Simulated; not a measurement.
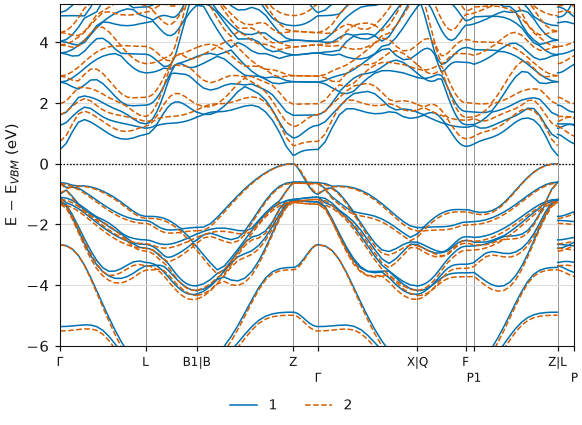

Band structures of GaGeTe, space group R-3m (No. 166), 6 atoms in the primitive cell (a = 4.072 Å, c = 36.015 Å (hexagonal axes)), by two methods on the same cell. Each is counted from its own valence-band top.

Q: Which curve is which? The methods: PBE, r2SCAN.

A: 1 is PBE; 2 is r2SCAN. PBE gives a gap of 0.28 eV along the path and r2SCAN gives a gap of 0.60 eV along the path.

Settings. PBE: built-in PAW, no spin polarisation, no spin-orbit coupling, 8×8×8 k mesh, 420 eV cutoff, Fermi-Dirac smearing of 0.05 eV. r2SCAN: built-in PAW, no spin polarisation, no spin-orbit coupling, 8×8×8 k mesh, 500 eV cutoff, Fermi-Dirac smearing of 0.05 eV.

In reduced coordinates of the cell that was run, L is (0.5, 0, 0), B1 is (0.5, 0.173, −0.173), B is (0.827, 0.5, 0.173), Z is (0.5, 0.5, 0.5), X is (0.337, 0, −0.337), Q is (0.663, 0.337, 0), F is (0.5, 0.5, 0), P1 is (0.663, 0.663, 0.173) and P is (0.827, 0.337, 0.337). Bands are joined in order of energy. LDA, GGA and most meta-GGA functionals understate gaps. The cell is a database's computed one. Spin-orbit coupling is left out, which matters for Te and Ge. r2SCAN: the PAW data sets were made with another functional.

Wall time of the runs with 6 atoms in the input: PBE band structure, 17 s on 2 threads of Intel Xeon 6975P-C (Granite Rapids); r2SCAN band structure, 61 s on 2 threads of AMD EPYC 7R43 (Zen 3). This isn't a like-for-like benchmark. The hosts were shared, and the program was a development build.
